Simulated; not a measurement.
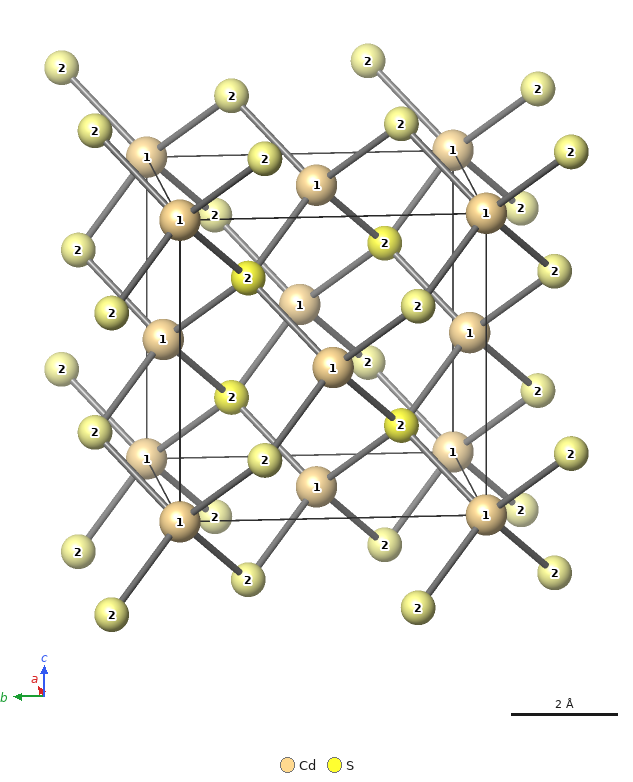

The structure as given in the input (ball-and-stick view of the cell 4 times as large as that of the calculation, set on its symmetry axes, seen at an oblique angle; neighbours outside the cell are drawn fainter; atoms are numbered from 1 in the order of the input). Near neighbours in the crystal (not all of them lie inside the picture): Cd has 4 S at 2.52 Å; S has 4 Cd at 2.52 Å.

# Geometry relaxation, with input and output: CdS

The run: geometry relaxation of CdS (F-43m, 2 atoms in the cell). Method and program: DFT PBE+D3(BJ), scalar-relativistic, plane waves, PAW, no spin polarisation.

The structure derives from an entry of the Crystallography Open Database. Figures and captions count atoms from 1; the log counts them from 0 in places.

Input:
```yaml
crystal:
  lattice:
    - [0.0, 2.91, 2.91]
    - [2.91, 0.0, 2.91]
    - [2.91, 2.91, 0.0]
  atoms:
    - { symbol: Cd, position: [0.0, 0.0, 0.0] }
    - { symbol: S, position: [0.75, 0.75, 0.75] }
basis:
  ecutwfc: 420
kpoints:
  mp_grid: { grid: [8, 8, 8] }
hamiltonian:
  xc: pbe
  dispersion: d3bj
scf:
  occupations: { method: gaussian, width: 0.02 }
output:
  forces: true
  stress: true
  eigenvalues: true
  write_density: true
  write_potential: true
  elf: true
  volumetric_format: npy
relax:
  adjacent_minimum: "off"
  f_tol: 0.005
  max_steps: 80
  cell: { stress_tol: 0.05 }
```

Command:
```bash
dft run input.yaml --threads 4 --pin off --max-ram 12288MiB --backend cpu --events-out ev --progress --plain --runs-dir out
```

Output:
```
Engine: dft, x86_64-unknown-linux-gnu
Pseudopotentials: kind: paw
Pseudopotential: Cd, paw, valence charge 20, recommended cutoff 420 eV (normal), Cd.paw
Pseudopotential: S, paw, valence charge 6, recommended cutoff 420 eV (normal), S.paw
Functional definition: PBE
  parameter kappa = 0.804
  parameter beta = 0.06672455060314922
  exchange = pbe_x(kappa = kappa, mu = beta*pi^2/3)
  correlation = pbe_c(beta = beta)
Crystal: 2 atoms, lattice volume = 49.284 Å³
Basis set: ecut = 420 eV, 941 PW (Γ), exchange–correlation on 60×60×60 points (8 copies of the dense FFT grid, shifted against one another)
Bands: 17, of which v1, the nominal top of the filled ones, is band 13 counted from 1 (12 counted from 0)
Symmetry: 24 space group operations
Space group: F-43m (ITA 216), of the structure as read, at distance tolerance 3.7e-5 Å
k-points: 29 of 512 (time reversal used)
Non-local potential: Cd, projectors of the file, l = 0: 3, l = 1: 2, l = 2: 2, l = 3: 1
Non-local potential: S, projectors of the file, l = 0: 2, l = 1: 2, l = 2: 2
PAW form: soft (Blöchl's): semilocal exchange-correlation on the pseudo side does not see the compensation charge
PAW one-centre angular grid: Cd, 590 points (default); XC on 64 Gauss nodes
PAW one-centre angular grid: S, 110 points (default); XC on 64 Gauss nodes
Initial density: superposition of atomic densities (neutral atoms: chi_scale 0, normalization atom), corrected by the library's trained network
Initial wavefunctions: pseudopotential atomic-orbital guess
Functional: x = pbe(κ = 0.804, μ = 0.2195149727645171), c = pbe(β = 0.06672455060314922)
SCF iter   1: F=—  HF=-9158.418866 eV  |F-HF|=—  |Δ(HF+E_count)|=         —  Δρ=5.95e-4  dr2=2.09e-4  ethr=1.77e-3  ⟨swp⟩=5.8  Hψ=2522  notcnv=0
preconditioner: auto → none  [insulator: Δε(μ)=1.155 eV  Ē_g=12.404 eV  σ=0.020 eV  W_gap=1.00  n_scr=14 (ndim 8)  ℏωp=22.4 eV  f_vac=0.127  D(μ)=0.00/eV (n_scr^D=0)  ε∞_Penn≈4.3]
SCF iter   2: F=—  HF=-9158.419514 eV  |F-HF|=—  |Δ(HF+E_count)|=   6.48e-4  Δρ=3.32e-4  dr2=3.21e-5  ethr=8.02e-7  ⟨swp⟩=2.6  Hψ=1166  notcnv=0
SCF iter   3: F=—  HF=-9158.419541 eV  |F-HF|=—  |Δ(HF+E_count)|=   2.75e-5  Δρ=1.17e-4  dr2=3.06e-6  ethr=1.24e-7  ⟨swp⟩=2.1  Hψ=760  notcnv=0
SCF iter   4: F=—  HF=-9158.419561 eV  |F-HF|=—  |Δ(HF+E_count)|=   2.02e-5  Δρ=3.16e-5  dr2=2.36e-7  ethr=1.18e-8  ⟨swp⟩=2.0  Hψ=754  notcnv=0
iter 5 did not close the SCF: its close was put off for the readings that it lacked (scf_convergence_deferred on its scf_iter line)
SCF iter   5: F=-9158.419563 eV  HF=-9158.419563 eV  |F-HF|=4.36e-8  |Δ(HF+E_count)|=   1.80e-6  Δρ=7.10e-6  dr2=3.62e-8  ethr=9.07e-10  ⟨swp⟩=2.0  Hψ=754  notcnv=0
SCF iter   6: F=-9158.419563 eV  HF=-9158.419563 eV  |F-HF|=2.63e-9  |Δ(HF+E_count)|=   5.88e-8  Δρ=3.04e-6  dr2=3.09e-9  ethr=1.39e-10  ⟨swp⟩=5.2  Hψ=2732  notcnv=0
SCF 1 converged in 6 iterations: F = -9158.419563 eV  dr2 = 3.09e-9
  greatest PAW one-centre occupation: 1.000 electrons in one spin orbital (limit 2), on the Cd atom at site 0 (counted from 0), in its partial waves of l = 0
relax step   1: F+E_penalty+E_count = -9158.41956319 eV  Δ(F+E_penalty+E_count) = +0.000e0 eV  max|allowed force component| = 1.527e-16 eV/Å  Δτ_max = 0.0000 Å  P = +1.033 GPa  Ω = 49.284 Å³  (6 SCF iters, dr2 threshold 1.00e-7 eV, accepted)
Crystal: 2 atoms, lattice volume = 50.085 Å³
Initial density: handed on by an earlier stage of this run
Initial wavefunctions: those handed on with the density
iter 1 solved again at ethr=5.71e-7 eV; its pass at ethr=3.10e-3 eV (dr2=1.49e-4 eV) is discarded
SCF iter   1: F=—  HF=-9158.422075 eV  |F-HF|=—  |Δ(HF+E_count)|=         —  Δρ=4.74e-4  dr2=1.56e-4  ethr=5.71e-7  ⟨swp⟩=2.0  Hψ=2982  notcnv=0
preconditioner: auto → none  [insulator: Δε(μ)=1.123 eV  Ē_g=12.329 eV  σ=0.020 eV  W_gap=1.00  n_scr=14 (ndim 8)  ℏωp=22.3 eV  f_vac=0.133  D(μ)=0.00/eV (n_scr^D=0)  ε∞_Penn≈4.3]
SCF iter   2: F=—  HF=-9158.422038 eV  |F-HF|=—  |Δ(HF+E_count)|=   3.69e-5  Δρ=1.73e-4  dr2=1.77e-5  ethr=5.71e-7  ⟨swp⟩=2.0  Hψ=754  notcnv=0
SCF iter   3: F=—  HF=-9158.422037 eV  |F-HF|=—  |Δ(HF+E_count)|=   2.74e-7  Δρ=9.69e-5  dr2=4.01e-6  ethr=6.82e-8  ⟨swp⟩=2.0  Hψ=650  notcnv=0
SCF iter   4: F=—  HF=-9158.422038 eV  |F-HF|=—  |Δ(HF+E_count)|=   1.02e-6  Δρ=2.42e-5  dr2=2.16e-7  ethr=1.54e-8  ⟨swp⟩=2.0  Hψ=741  notcnv=0
SCF iter   5: F=-9158.422039 eV  HF=-9158.422038 eV  |F-HF|=1.95e-8  |Δ(HF+E_count)|=   1.31e-8  Δρ=6.40e-6  dr2=1.41e-8  ethr=7.69e-10  ⟨swp⟩=8.9  Hψ=3313  notcnv=0
SCF 2 converged in 5 iterations: F = -9158.422039 eV  dr2 = 1.41e-8
relax step   2: F+E_penalty+E_count = -9158.42203851 eV  Δ(F+E_penalty+E_count) = -2.475e-3 eV  max|allowed force component| = 6.939e-17 eV/Å  Δτ_max = 0.0000 Å  P = +0.045 GPa  Ω = 50.085 Å³  energy of the carried Pulay correction = -1.834e-4 eV  (5 SCF iters, dr2 threshold 2.00e-7 eV, accepted)
Initial wavefunctions: pseudopotential atomic-orbital guess (no wavefunctions were taken with the density)
iter 1 solved again at ethr=1.11e-7 eV; its pass at ethr=3.10e-3 eV (dr2=2.90e-5 eV) is discarded
SCF iter   1: F=—  HF=-9158.422218 eV  |F-HF|=—  |Δ(HF+E_count)|=         —  Δρ=3.71e-5  dr2=1.31e-7  ethr=1.11e-7  ⟨swp⟩=3.0  Hψ=3812  notcnv=0
preconditioner: auto → none  [insulator: Δε(μ)=1.125 eV  Ē_g=12.328 eV  σ=0.020 eV  W_gap=1.00  n_scr=14 (ndim 8)  ℏωp=22.3 eV  f_vac=0.130  D(μ)=0.00/eV (n_scr^D=0)  ε∞_Penn≈4.3]
SCF iter   2: F=—  HF=-9158.422230 eV  |F-HF|=—  |Δ(HF+E_count)|=   1.15e-5  Δρ=1.62e-5  dr2=3.39e-8  ethr=5.02e-10  ⟨swp⟩=2.1  Hψ=841  notcnv=0
SCF iter   3: F=—  HF=-9158.422230 eV  |F-HF|=—  |Δ(HF+E_count)|=   4.77e-8  Δρ=5.62e-6  dr2=8.23e-9  ethr=1.31e-10  ⟨swp⟩=2.0  Hψ=718  notcnv=0
SCF iter   4: F=—  HF=-9158.422230 eV  |F-HF|=—  |Δ(HF+E_count)|=  2.66e-10  Δρ=1.05e-6  dr2=3.99e-10  ethr=3.17e-11  ⟨swp⟩=2.0  Hψ=841  notcnv=0
SCF iter   5: F=—  HF=-9158.422230 eV  |F-HF|=—  |Δ(HF+E_count)|=  2.22e-10  Δρ=3.49e-7  dr2=3.35e-11  ethr=1.53e-12  ⟨swp⟩=2.0  Hψ=754  notcnv=0
SCF iter   6: F=-9158.422230 eV  HF=-9158.422230 eV  |F-HF|=3.64e-12  |Δ(HF+E_count)|=  5.09e-11  Δρ=4.73e-8  dr2=9.63e-13  ethr=1.00e-12  ⟨swp⟩=5.0  Hψ=2001  notcnv=0
SCF 3 converged in 6 iterations: F = -9158.422230 eV  dr2 = 9.63e-13
relax step   3: F+E_penalty+E_count = -9158.42222977 eV  Δ(F+E_penalty+E_count) = -1.913e-4 eV  max|allowed force component| = 8.211e-17 eV/Å  Δτ_max = 0.0000 Å  P = +0.043 GPa  Ω = 50.085 Å³  stress off target by 4.34e-2 GPa  SCF on the basis re-selected at this cell (its energy is not comparable with the rows above)  (6 SCF iters)
```

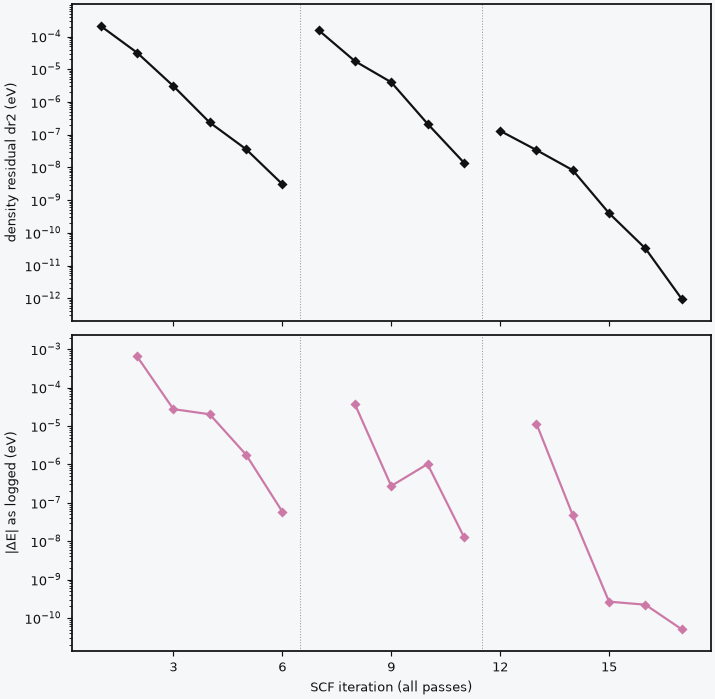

Convergence of the self-consistent field: density residual dr2 and size of the energy change against the SCF iteration. The dotted lines part the SCF passes of the relaxation: geometry steps, rejected trials and re-solves on a re-selected basis. The passes take 6, 5 and 6 iterations.

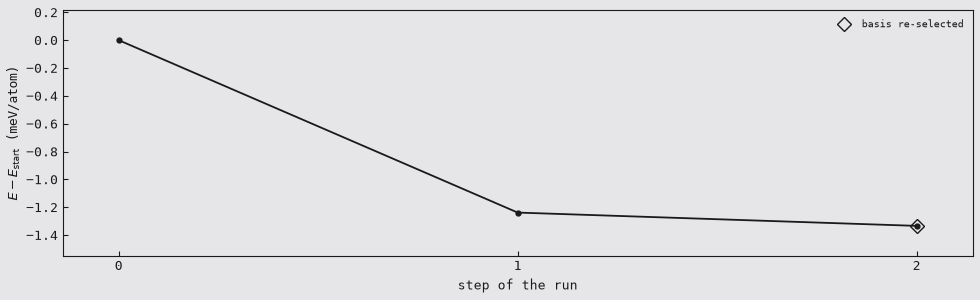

Progress of the relaxation, step by step (the first geometry is step 0 here and step 1 in the log).

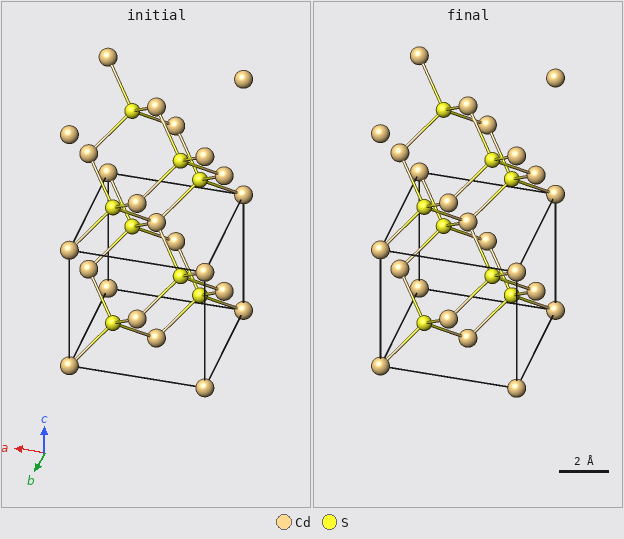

Before (left) and after (right) the relaxation, at one scale (ball-and-stick view of the cell 4 times as large as that of the calculation, set on its symmetry axes, repeated 1 × 1 × 2, seen at an oblique angle). After 1 geometry step the energy has fallen by 1.2 meV per atom. All forces vanish by symmetry, so only the cell relaxes. The pressure goes from 1.03 to 0.04 GPa. No atom moves by more than 0.005 Å relative to the cell. Cell: a = b = c 5.820 → 5.851 Å (+0.5 %). Volume +1.6 %. Among the contacts that change: Cd1–S2 2.520 → 2.534 Å. The space group stays F-43m (No. 216). A last SCF at the same geometry on a re-selected plane-wave basis shifts the energy by −0.1 meV per atom. (Atoms are counted from 1 in the order of the input.)

```
basis re-selected at this cell: Δ(F+E_penalty+E_count) = -1.913e-4 eV, ΔP = -0.002 GPa vs the last step (what re-selecting the basis moved, of the pressure what is left beyond the Pulay correction that the steps carried, after the strain that the cell walked since its last selection, with what the two solves' SCF thresholds leave and, on support functions, any second-order correction that the steps lacked; it is no measure of the basis error at this ecutwfc). This SCF's stress stands 4.34e-2 GPa from its target on what of the cell is left free (relax.cell.stress_tol is 5.00e-2 GPa) and its largest allowed force component is 8.21e-17 eV/Å (relax.f_tol is 5.00e-3 eV/Å): within both
SCF converged after 6 iterations
Free energy (F): -9158.422230 eV
Harris-Foulkes:  -9158.422230 eV  (|F-HF|=3.64e-12)
Internal energy: -9158.422230 eV  (E = F + TS)
E sigma→0 (E₀):  -9158.422230 eV
Fermi energy:    7.340063 eV
--- Per-component energies (eV) ---
  E_band       = -509.456524
  E_kinetic    = 611.778815
  E_local      = -4026.183314  (includes V_loc(G=0)·N_el)
  E_nonlocal   = 62.153997
  E_hartree    = 1848.582728
  E_xc         = -273.869618
  E_vxc        = -309.078228  (∫ρ·V_xc dr)
  E_paw        = -4683.787090  (= ΣΔE_a)
  E_vpaw       = -545.293303  (= ΣTr[D̂ρ^β])
  E_aug_tail   = 0.000016  (compensation charges beyond the density's cutoff)
  E_ewald      = -2696.490811
  E_disp       = -0.606952  (pairwise vdW)
  E_smearing   = -0.000000  (= −TS)
  E_closure    = 0.000000  (closes the sum)
  Σ components = -9158.422230   (vs F -9158.422230, Δ=0.00e0)
--- Forces (eV/Å), atoms counted from 1 ---
  atom   1  Cd    -0.00000000     0.00000000     0.00000000
  atom   2  S      0.00000000    -0.00000000    -0.00000000
  max |Σ_I F_I| component: 9.48e-17 eV/Å
--- Stress (GPa, compression-positive) ---
        0.043381      -0.000000       0.000000
       -0.000000       0.043381       0.000000
        0.000000      -0.000000       0.043381
  P = ⅓ Tr σ = 0.0434 GPa (0.434 kbar)
--- Band table (eV; the first three rows and the last of 29) ---
  k-point 0: bands = ["-94.5022", "-55.5746", "-55.5746", "-55.5746", "-5.5307", "-0.9105", "-0.9105", "-0.9105", "-0.4426", "-0.4426", "6.7773", "6.7773", "6.7773", "7.9024", "13.3053", "13.3053", "13.3053"]
  k-point 1: bands = ["-94.5022", "-55.5747", "-55.5746", "-55.5746", "-5.4696", "-0.8885", "-0.8885", "-0.8571", "-0.4436", "-0.4436", "5.7622", "6.6578", "6.6578", "8.7376", "13.0437", "13.5005", "13.5005"]
  k-point 2: bands = ["-94.5022", "-55.5749", "-55.5746", "-55.5746", "-5.3213", "-0.8409", "-0.8409", "-0.6668", "-0.4384", "-0.4384", "4.3110", "6.3885", "6.3885", "9.5370", "13.0397", "13.8027", "13.8027"]
  k-point 28: bands = ["-94.5022", "-55.5750", "-55.5750", "-55.5748", "-4.9844", "-0.6828", "-0.6644", "-0.4809", "-0.4351", "0.1720", "2.9267", "4.5567", "4.6264", "12.1612", "12.2080", "13.9833", "14.8104"]
--- Relaxed structure (2 steps of the walk, 2 accepted, 1 SCFs on fresh bases) ---
  F+E_penalty+E_count = -9158.42222977 eV   max|allowed force component| = 8.211e-17 eV/Å   (the final SCF, on the basis selected at the relaxed cell)
  cell:  # Å, volume = 50.0855 Å³
    - [9.171669659212062e-34, 2.925683234700874, 2.925683234700874]
    - [2.925683234700874, 4.22915878730334e-33, 2.925683234700874]
    - [2.925683234700874, 2.925683234700874, 3.311991821382133e-33]
  atoms:
    - { symbol: Cd, position: [3.970989576056156e-34, -5.0740422360717545e-34, -6.397705428090474e-34] }
    - { symbol: S, position: [0.7499999999999999, 0.7499999999999999, 0.7499999999999999] }
```

Trajectory as extended XYZ (Å, eV, eV/Å), 3 frames, from step=1 to step=3:
```
2
Lattice="0.0000 2.9100 2.9100 2.9100 0.0000 2.9100 2.9100 2.9100 0.0000" Properties=species:S:1:pos:R:3:forces:R:3 step=1 energy=-9158.41956 pressure_GPa=1.03
Cd    0.0000    0.0000    0.0000    0.0000   0.0000   0.0000
S     4.3650    4.3650    4.3650    0.0000   0.0000   0.0000
2
Lattice="0.0000 2.9257 2.9257 2.9257 0.0000 2.9257 2.9257 2.9257 0.0000" Properties=species:S:1:pos:R:3:forces:R:3 step=2 energy=-9158.42204 pressure_GPa=0.04
Cd    0.0000    0.0000    0.0000    0.0000   0.0000   0.0000
S     4.3885    4.3885    4.3885    0.0000   0.0000   0.0000
2
Lattice="0.0000 2.9257 2.9257 2.9257 0.0000 2.9257 2.9257 2.9257 0.0000" Properties=species:S:1:pos:R:3:forces:R:3 step=3 energy=-9158.42223 pressure_GPa=0.04
Cd    0.0000    0.0000    0.0000    0.0000   0.0000   0.0000
S     4.3885    4.3885    4.3885    0.0000   0.0000   0.0000
```

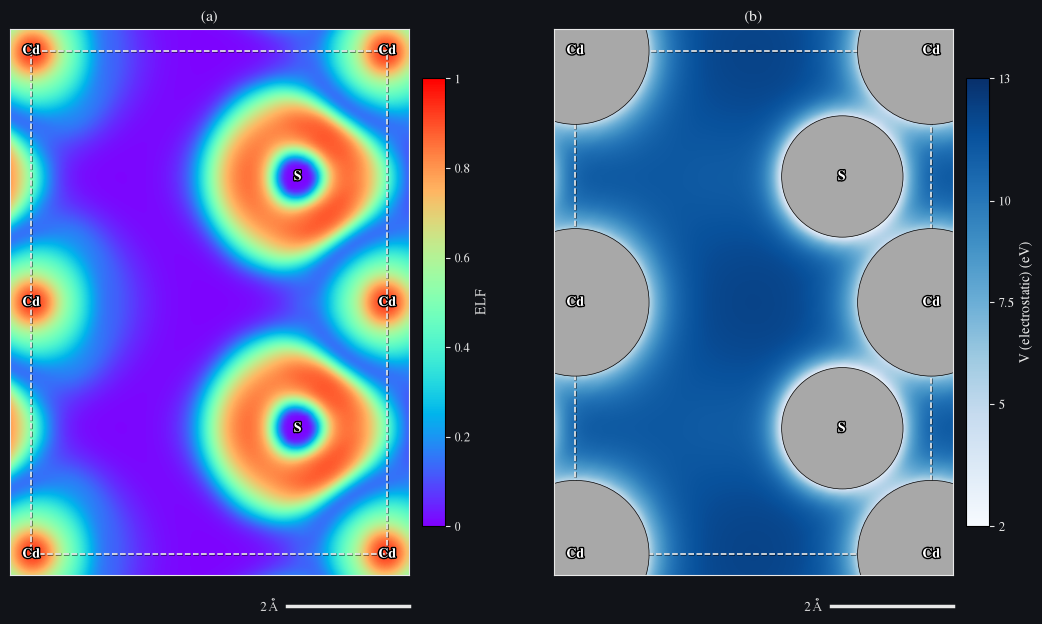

(a) ELF; (b) electrostatic potential (local pseudopotential plus Hartree) felt by an electron on the (110) plane of the conventional cell. Grey discs, where drawn, cover atomic cores. Atoms in the plane: Cd and S. Cd–S (2.53 Å): the ELF is about 0.30 at the midpoint. The strong features right at Cd lie inside the PAW spheres (semicore, d or f shells) and say nothing about bonding. Outside the cores the potential energy rises away from the atoms and is highest about 2.5 Å from the nearest atoms; outside the discs it spans about 10 eV, and its zero is arbitrary. Core electrons are frozen (PAW), so the fields are smoothed inside the atomic spheres.

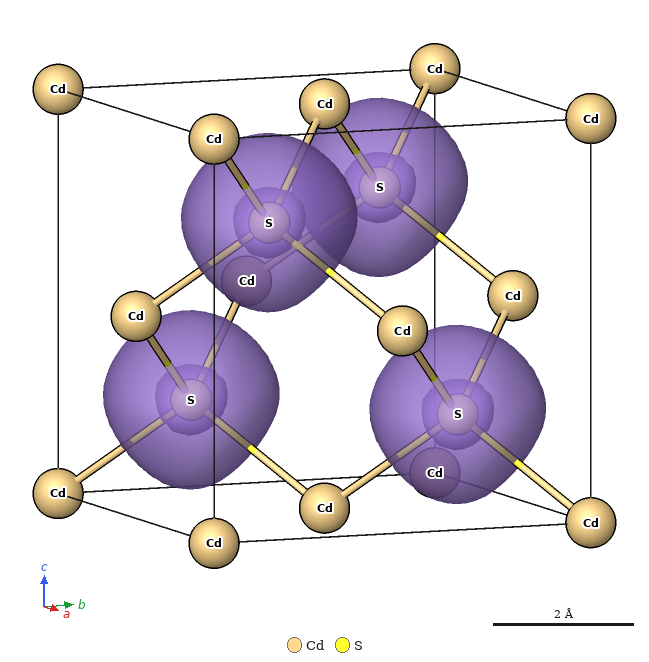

Isosurface of the electron localisation function at 0.65 (purple), seen slightly off an axis. Core shells and regions of very low density are left out. Sticks mark near contacts. The outline is the cell set on symmetry axes. Values along the shortest contacts: Cd–S (2.53 Å): the ELF is about 0.30 at the midpoint.

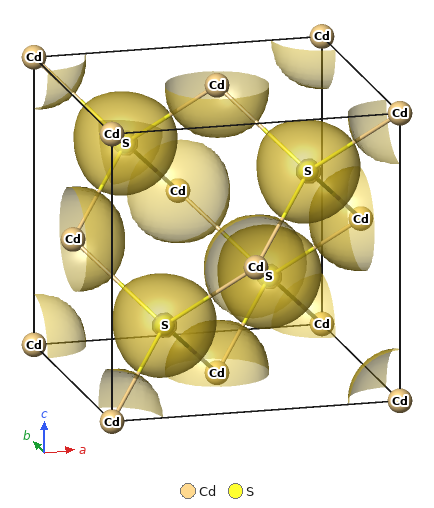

Isosurface of the valence charge density (pseudo) at 0.5 e/Å³ (yellow), seen slightly off an axis. Sticks mark near contacts. The outline is the cell set on symmetry axes. At this value the density breaks into separate islands; it holds about 80 % of the electrons treated as valence (semicore included). It is pinched off along the Cd–S (2.53 Å) contacts. On the grid the lowest density along these lines, outside the cores, is 0.41 e/Å³ (Cd–S, 2.53 Å).

Key numbers:

- outcome: converged
- space group (tolerance 0.01 Å): F-43m (216)
- electrons treated: 26
- free energy: −9158.4222 eV
- Fermi energy: 7.340 eV
- gap on the k-point mesh: 1.13 eV
- pressure: 0.04 GPa
- final volume: 50.09 Å³
- largest force (length of the vector) at the end: under 0.001 eV/Å
- final cell: a = 4.138 Å, b = 4.138 Å, c = 4.138 Å, α = 60.00°, β = 60.00°, γ = 60.00°
- hardware: 4 threads of AMD EPYC (Zen 5), 16 GiB of memory available, shared host
- wall time: 0.83 s (CPU time 2.6 s)
- peak memory: 0.43 GiB
